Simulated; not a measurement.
# Calculations on F

Part 1: Relaxation

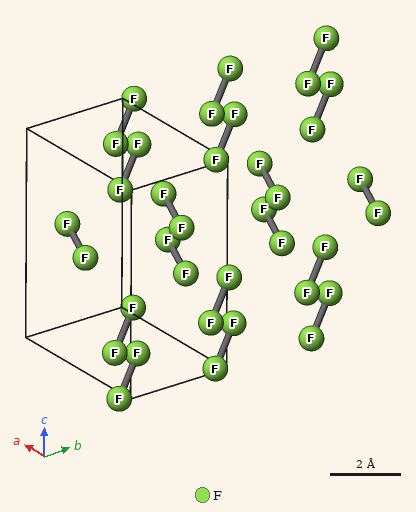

A crystal of F (set up in C2/c), before the relaxation. Style: ball-and-stick. Shown: the cell of the calculation, repeated 1 × 3 × 1 with one cell outlined, from a free direction.

Case: uniaxial strain along c of +1.0 %; a, b and atoms relaxed.

These are results of DFT r2SCAN, scalar-relativistic, plane waves, PAW, not measurements.

Input file:
```yaml
crystal:
  lattice:
    - [5.0751717694, 0.0, -0.0004741535]
    - [0.0, 3.4025742581, 0.0]
    - [-0.049429759, 0.0, 6.629685398]
  atoms:
    - { symbol: F, position: [0.7504259696, 0.84437499, 0.0947063835] }
    - { symbol: F, position: [0.2495740304, 0.84437499, 0.4052936165] }
    - { symbol: F, position: [0.2495740304, 0.15562501, 0.9052936165] }
    - { symbol: F, position: [0.7504259696, 0.15562501, 0.5947063835] }
    - { symbol: F, position: [0.2504259696, 0.34437499, 0.0947063835] }
    - { symbol: F, position: [0.7495740304, 0.34437499, 0.4052936165] }
    - { symbol: F, position: [0.7495740304, 0.65562501, 0.9052936165] }
    - { symbol: F, position: [0.2504259696, 0.65562501, 0.5947063835] }
basis:
  ecutwfc: 500
kpoints:
  mp_grid: { grid: [6, 8, 4] }
hamiltonian:
  xc: r2scan
scf:
  occupations: { method: gaussian, width: 0.02 }
output:
  forces: true
  stress: true
  eigenvalues: true
relax:
  adjacent_minimum: "off"
  f_tol: 0.008
  max_steps: 40
  cell: { stress_tol: 0.015, fix: [c, angles] }
```

Launched with:
```bash
dft run input.yaml --threads 1 --pin off --max-ram 2560MiB --backend cpu --events-out ev --progress --plain --runs-dir out
```

Question: Predict the outcome.

Answer: Over 9 accepted moves (12 points after the start) the energy falls by 1.0 meV per atom. The largest force component goes from 0.33 to 0.00011 eV/Å. The pressure goes from −1.04 to 0.00 GPa. The line search rejected the trial step at point 6 of the run, counted from 0. At 2 points the geometry stayed and the basis and grid were re-selected for the new cell (energy shift of 0.1 meV per atom at most each time). The largest moves relative to the cell, 0.008 Å, are those of 8 atoms (F1, F2, F3, F4 and others). F1 goes along −b. The drawn cell changes as follows: a 5.075 → 5.110 Å (+0.7 %), b 3.403 → 3.365 Å (−1.1 %), c unchanged at 6.630 Å; the volume changes by −0.4 %. Near-neighbour distances that change, for instance: F1–F7 1.410 → 1.400 Å. The space group, which depends on the tolerance, stays C2/c (No. 15). The run took 5.4 min on 1 thread of Intel(R) Xeon(R) Platinum 8259CL CPU @ 2.50GHz (Skylake/Cascade Lake), with other jobs on the host, peak memory 0.84 GiB.

After the run, drawn alike:

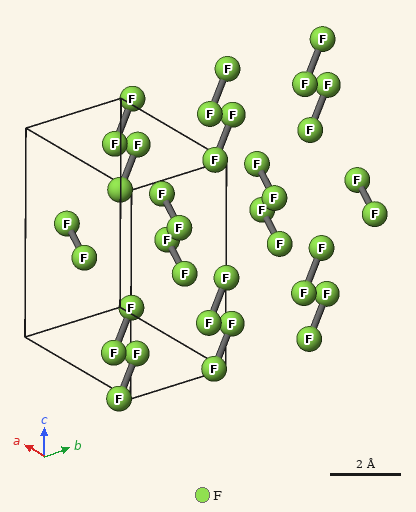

Limits of the set-up: without a dispersion correction the spacing of layers or molecules that only dispersion holds together is unreliable.

Part 2: Relaxation

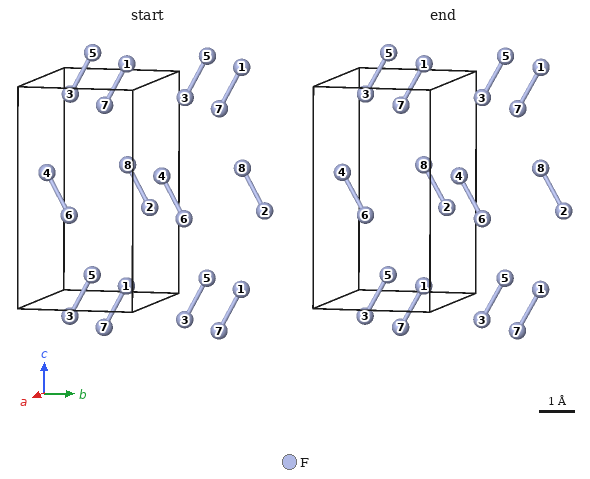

The structure of a crystal of F (set up in C2/c) before (left) and after (right) a relaxation, at one scale.

Style: ball-and-stick. Shown: the cell of the calculation, repeated 1 × 2 × 1 with one cell outlined, slightly off an axis.

Case: uniaxial strain along c of -2.0 %; a, b and atoms relaxed.

These are results of DFT r2SCAN, scalar-relativistic, plane waves, PAW, not measurements. (plane-wave cutoff 500 eV; k-point mesh 6 × 8 × 4; occupations gaussian; smearing width 0.02 eV; no spin polarisation; cell relaxed at fixed c, angles; force threshold 0.008 eV/Å; at most 40 steps)

What changed between the two?

Answer. Over 7 accepted moves (9 points after the start) the energy falls by 13.1 meV per cell of the calculation. Largest force component: 0.42 eV/Å at the start, 0.0012 eV/Å at the end. Pressure: 1.42 GPa at the start and 0.05 GPa at the end. The SCF was repeated twice at an unchanged geometry on a basis and grid sized afresh for the cell, which shifted the energy by 2.1 meV per cell of the calculation at most. The largest moves relative to the cell, 0.007 Å, are those of 8 atoms (F1, F2, F3, F4 and others). F1 goes roughly along +b. Cell: a 5.113 → 5.060 Å (−1.0 %), b 3.428 → 3.488 Å (+1.7 %), c unchanged at 6.433 Å. Volume +0.7 %. Among the contacts that change: F1–F7 1.388 → 1.400 Å. The space group, which depends on the tolerance, stays C2/c (No. 15). Cost: 3.8 min on 1 thread of Intel(R) Xeon(R) Platinum 8259CL CPU @ 2.50GHz (Skylake/Cascade Lake), with other jobs on the host, peak memory 0.82 GiB.

Limits of the set-up: without a dispersion correction the spacing of layers or molecules that only dispersion holds together is unreliable.

Part 3: A change

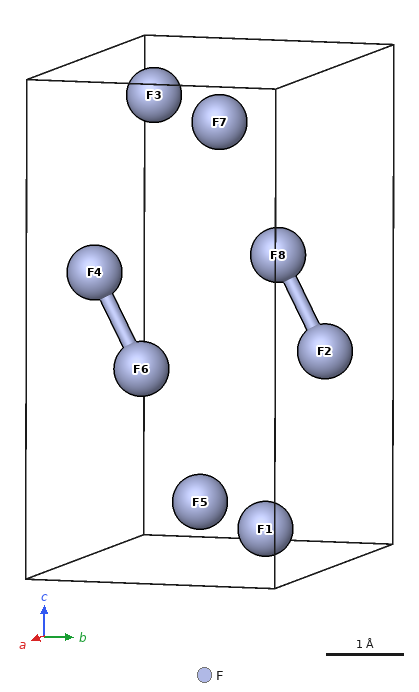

This is crystalline F (set up in C2/c). A ball-and-stick model of the cell of the calculation, seen slightly off an axis.

Theory: DFT r2SCAN, scalar-relativistic, plane waves, PAW. Set-up: plane-wave cutoff 500 eV; k-point mesh 6 × 8 × 4; occupations gaussian; smearing width 0.02 eV; no spin polarisation.

Change: Uniaxial strain along c, +1.0 %, is applied. The a and b axes and the atoms are relaxed.

Input file:

The input is the one shown above.

Question: Predict the response.

Answer: The energy changes by less than 1 meV per atom. The volume changes by +0.1 %, with a 5.088 → 5.110 Å (+0.4 %), b 3.411 → 3.365 Å (−1.4 %), c 6.564 → 6.630 Å (+1.0 %). The largest moves relative to the cell, 0.008 Å, are those of 8 atoms (F1, F2, F3, F4 and others). F5 goes along −b. The space group, which depends on the tolerance, stays C2/c (No. 15).

The changed structure in the same view:

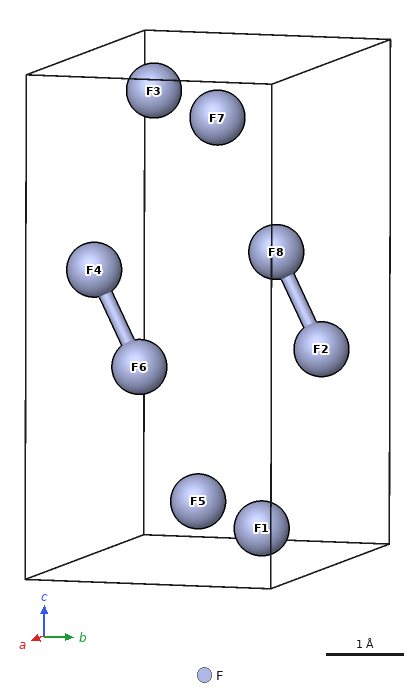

Limits of the set-up: without a dispersion correction the spacing of layers or molecules that only dispersion holds together is unreliable.

Part 4: Series

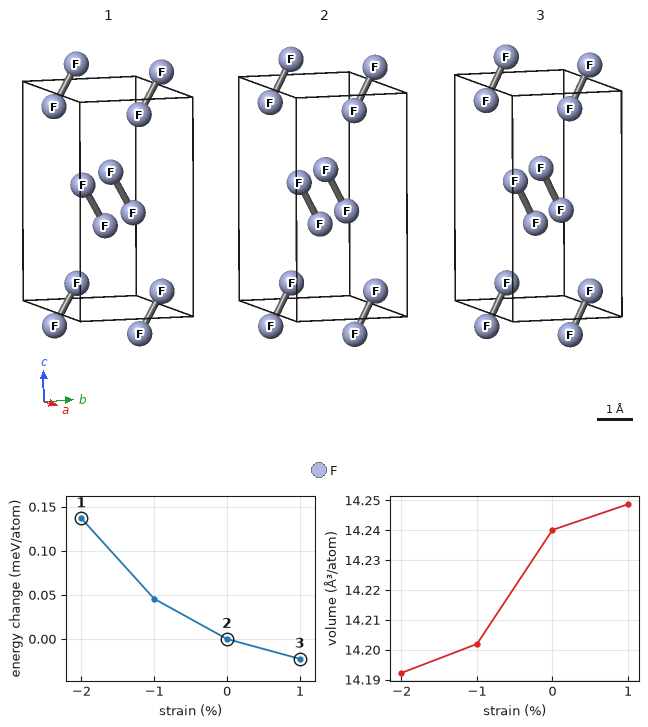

Members of a series of calculations on a crystal of F (set up in C2/c), marked on the first curve. The picture is a ball-and-stick view of the cell of the calculation, seen slightly off an axis.

These are results of DFT r2SCAN, scalar-relativistic, plane waves, PAW, not measurements. Set-up: plane-wave cutoff 500 eV; k-point mesh 6 × 8 × 4; occupations gaussian; smearing width 0.02 eV; no spin polarisation.

Question: Which kind of strain is it, and how does the structure respond?

Answer: Uniaxial strain along c; a, b and atoms relaxed. 1 (strain −2.0 %): energy change 0.1 meV/atom, volume 14.19 Å³ per atom. 2 (strain 0.0 %): energy change 0.0 meV/atom, volume 14.24 Å³ per atom. 3 (strain 1.0 %): energy change 0.0 meV/atom, volume 14.25 Å³ per atom. The rest compares 1 with 3. Cell: a 5.060 → 5.110 Å (+1.0 %), b 3.488 → 3.365 Å (−3.5 %), c 6.433 → 6.630 Å (+3.1 %). Volume +0.4 %. 

Limits of the set-up: without a dispersion correction the spacing of layers or molecules that only dispersion holds together is unreliable.
